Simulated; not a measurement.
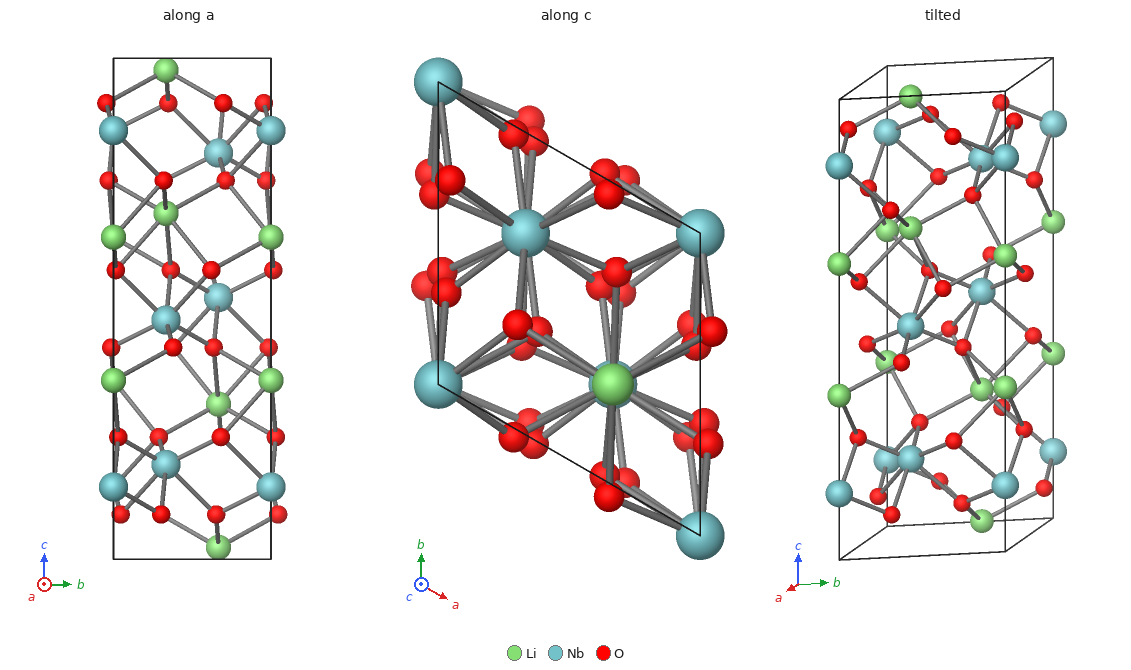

A ball-and-stick picture of a crystal structure, seen along the a axis, along the c axis and slightly off an axis. The frame is the conventional unit cell; atoms at its boundary are shown with their periodic copies.

Size of the cell: a = 5.245 Å, b = 5.245 Å, c = 14.447 Å, α = 90.00°, β = 90.00°, γ = 120.00°.

A stick is drawn for Li–O up to 2.52 Å, Nb–O up to 2.39 Å (cut-off distances).

The composition is LiNbO3.

**Which Bravais lattice does it have?**

Rhombohedral (trigonal R) lattice; the crystal system is trigonal.

**What lies around Li?**

Each Li has six O in a distorted octahedral arrangement at about 2.2 to 2.3 Å. Not all metal-metal contacts are counted.

**How many neighbours does O have, and of what kind?**

Two Li and two Nb (about 2.2 to 2.3 Å to Li, 1.9 to 2.2 Å to Nb).

**Does the bonding give isolated units, chains, sheets or a framework?**

With all bonds counted the structure is a three-dimensional framework. Leaving out the bonds to Li, what remains is NbO3 layers parallel to (001).

The structure comes from a structure listed in the Materials Project. It was relaxed with DFT PBE, scalar-relativistic, plane waves, PAW.

Cost: the PBE cell relaxation behind this (10 atoms in its input) took 64 s on one thread of Intel Xeon Platinum 8259CL (Skylake/Cascade Lake), with a peak memory of 0.55 GiB. Command: `dft run input.yaml --threads 1 --pin off --max-ram 2560MiB --backend cpu --events-out ev --progress --plain --runs-dir out`. The host was shared with other jobs. The program was a development build.
